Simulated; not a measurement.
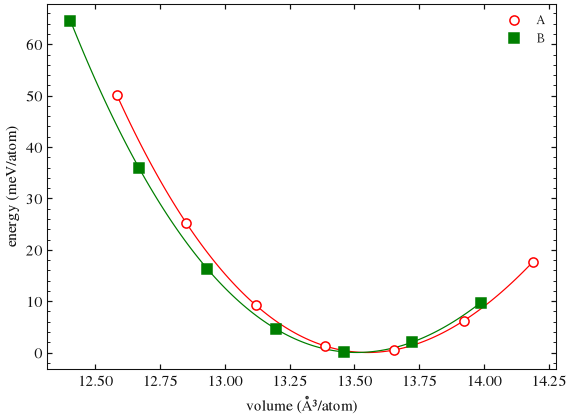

The figure compares two calculations of the energy against volume, each curve from its own zero. The first is for AlRh, space group Pm-3m (No. 221).

The cell holds 2 atoms.

Computed with an electronic-structure code: plane-wave DFT, no spin polarisation; energies at scaled volumes of the given cell, shape and fractions fixed, counted from the fit's minimum, third-order Birch-Murnaghan fit. Level: PBE.

```csv
setting,value
k mesh,9×9×9
occupations,Fermi–Dirac
smearing width,0.05 eV
potentials,built-in PAW
wave cutoff,420 eV
density cutoff,1680 eV
```

In the second, Rh is replaced by Ru on all its sites, which gives AlRu in the same structure.

Q: Which of A and B is the second calculation, and what did the change do?

A: A. The equilibrium volume hardly changes (13.51 and 13.55 Å³/atom) and the bulk modulus rises from 196 to 204 GPa (+4.1 %).

V0 and the bulk modulus come from third-order Birch–Murnaghan fits.

Of two timed runs behind this (PBE equation of state; inputs of 2 atoms), the shorter took 4.2 s of wall time and the longer 4.7 s, on 2 threads of Arm Neoverse V1. The hosts were shared, and the program was a development build.
